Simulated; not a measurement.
System: Fe₃Co, space group P4/mmm (No. 123).

The given structure:
```xyz
4
Lattice="4.0236 0.0000 0.0000 0.0000 4.0236 0.0000 0.0000 0.0000 2.8277" Properties=species:S:1:pos:R:3 pbc="T T T"
Fe    2.0118    2.0118    0.0000
Fe    2.0118    0.0000    1.4139
Fe    0.0000    2.0118    1.4139
Co    0.0000    0.0000    0.0000
```

One of the inputs:
```
crystal:
  lattice:
    - [4.023579445, 0.0, 0.0]
    - [0.0, 4.023579445, 0.0]
    - [0.0, 0.0, 2.82770517]
  atoms:
    - { symbol: Fe, position: [0.5, 0.5, 0.0], spin: 4.0 }
    - { symbol: Fe, position: [0.5, 0.0, 0.5], spin: 4.0 }
    - { symbol: Fe, position: [0.0, 0.5, 0.5], spin: -4.0 }
    - { symbol: Co, position: [0.0, 0.0, 0.0], spin: -3.0 }
basis:
  ecutwfc: 500
kpoints:
  mp_grid: { grid: [10, 10, 14] }
hamiltonian:
  xc: r2scan
scf:
  occupations: { method: gaussian, width: 0.1 }
  lower_state_search: "off"
output:
  forces: true
  stress: true
  eigenvalues: true
  populations: true
magnetization:
  spin_polarized: true
```

Run as:
```bash
dft run input.yaml --threads 1 --pin off --max-ram 2560MiB --backend cpu --events-out ev --progress --plain --runs-dir out
```

Method: several magnetic starts of one crystal ranked at fixed atoms, signs over the magnetic atoms (u up, d down); plane-wave DFT of a periodic cell. Level: r2SCAN.

| setting | value |
| --- | --- |
| cell charge | 0 e |
| exact exchange fraction | 0 |
| potentials | PAW default |
| wave cutoff | 500 eV |
| k mesh | 10x10x14 |
| k shift | none |
| occupation rule | Gaussian |
| occupation width | 0.1 eV |

Key: 1 = non-magnetic; 2 = ferromagnetic; 3 = parallel large; 4 = ferrimagnetic (signs uudd); 5 = ferrimagnetic (signs uddd); 6 = parallel small.

What does the calculation give for the energy above the lowest of each magnetic start?

Among these starts the lowest are no. 2, no. 3 and no. 6, which are equal within what the calculation resolves; the next, no. 5, is 396 meV/atom higher.

```csv
magnetic start,energy above the lowest (meV/atom),largest site moment (μB),final order
no. 1,1246,0.000,non-magnetic
no. 2,0,2.873,ferromagnetic
no. 3,0,2.873,ferromagnetic
no. 4,459,2.888,ferrimagnetic
no. 5,396,2.766,ferrimagnetic
no. 6,0,2.873,ferromagnetic
```

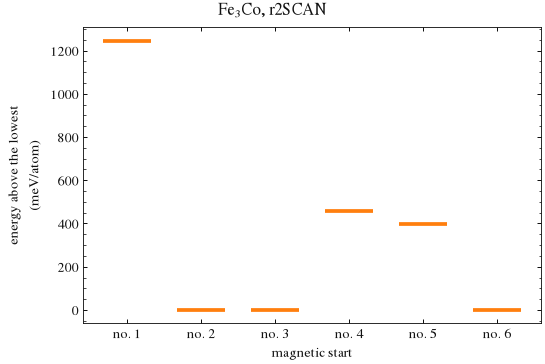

Note: not tested for a lower state; the state may not be the lowest.

Time and hardware: 6 timed runs behind this (r2SCAN single point; inputs of 4 atoms) needed 93 s to 6.7 min of wall time each (median 2.5 min), on one thread of AMD EPYC (Zen 3) or Intel Xeon Platinum 8375C (Ice Lake). The hosts were shared with other jobs. The program was a development build.
